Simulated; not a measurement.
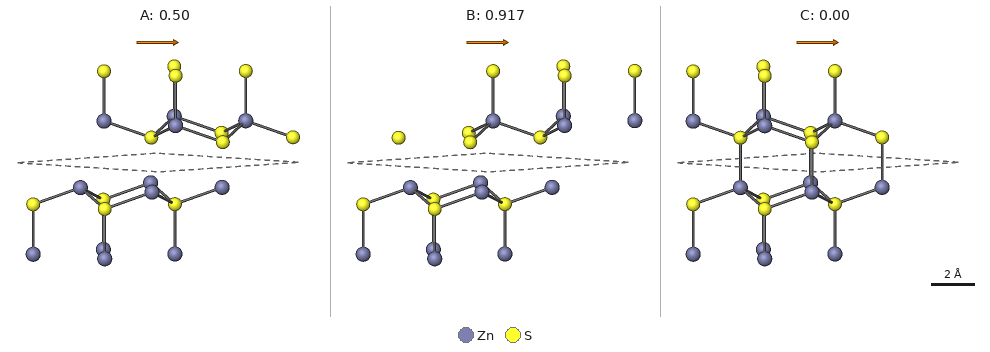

Energy scan for a crystal of ZnS (P6_3mc), in which the crystal above a cut along the (0 0 1) plane of the conventional cell (between a plane of Zn below and one of S above, 2.36 Å apart) is slid rigidly by fractions of an in-plane lattice vector 6.66 Å long (a generalised stacking fault). One cut stands in each cell, which starts 12.6 Å high; nothing is relaxed, and the dashed outline marks the cut, the arrow on top the direction of slip. The picture is a ball-and-stick view of the layers on both sides of the cut, seen from the side, nearly along the cut plane.

Theory: DFT PBE, scalar-relativistic, plane waves, PAW. Settings: plane-wave cutoff 420 eV; k-point mesh 8 × 8 × 2; occupations gaussian; smearing width 0.05 eV; no spin polarisation. Energies (free energies at the smearing named) are counted from the relaxed crystal.

### Rank the frames from lowest to highest energy.

Lowest first: C (the slip 0.00, 0 mJ/m²), B (the slip 0.917, 129 mJ/m²), A (the slip 0.50, 922 mJ/m²). Over the whole scan: the curve starts and ends at zero, since a full lattice vector restores the crystal. Its highest computed point is 1282 mJ/m² at slip 0.667, which the unstable stacking-fault energy of this rigid path equals or slightly exceeds. A local minimum shows at slip 0.417, which may mark a metastable fault. The path isn't symmetric about half-way. Relaxation across the fault would lower the values.

Timing: 12 of the runs behind this (PBE single point; inputs of 8 atoms) took 8.2 to 18 s of wall time each (median 13 s), on 2 threads of Intel Xeon Platinum 8259CL (Skylake/Cascade Lake). Launch command: `dft run input.yaml --threads 2 --pin off --max-ram 5120MiB --backend cpu --events-out ev --progress --plain --runs-dir out`. The hosts were shared, and the program was a development build.
